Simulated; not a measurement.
Consider N.

Space group P6_3/mmc; the calculation finds a residual pressure of about 10 GPa at this fixed cell. The cell comes from a database of computed structures, not from a measurement.

```
N
1.0
     2.51947    0.00000    0.00000
    -1.25974    2.18193    0.00000
     0.00000    0.00000    2.44600
N
2
Direct
  0.66667 0.33333 0.25000
  0.33333 0.66667 0.75000
```

Method: DFT PBE, scalar-relativistic, plane waves, PAW.

**How does the converged density differ from a superposition of free atoms?**

Over the whole cell, outside the masked cores, the largest gain, 0.09 e/Å³, lies 1.0 Å from a nitrogen nucleus, and the largest loss, 0.05 e/Å³, lies 1.1 Å from a nitrogen nucleus.
The rearranged charge, half the integral of |Δρ|, is about 0.09 e an atom.

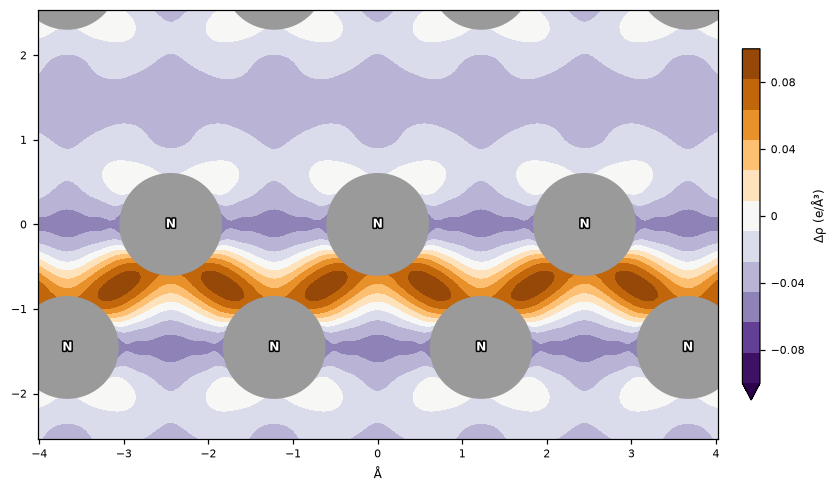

Computed deformation density: a map on the (110) plane of the conventional cell, with grey discs over the atomic cores.

Cores are masked to 0.6 Å (N).

The plotted fields are those of the smooth pseudo-waves, so they aren't physical inside the PAW spheres.

Cost: the run behind this (2 atoms in its input) needed 17 s (wall time) on one thread of Arm Neoverse N1, with a peak memory of 0.26 GiB. The command was `dft run input.yaml --threads 1 --pin off --max-ram 2560MiB --backend cpu --events-out ev --progress --plain --runs-dir out`. The host was shared with other jobs. The program was a development build.
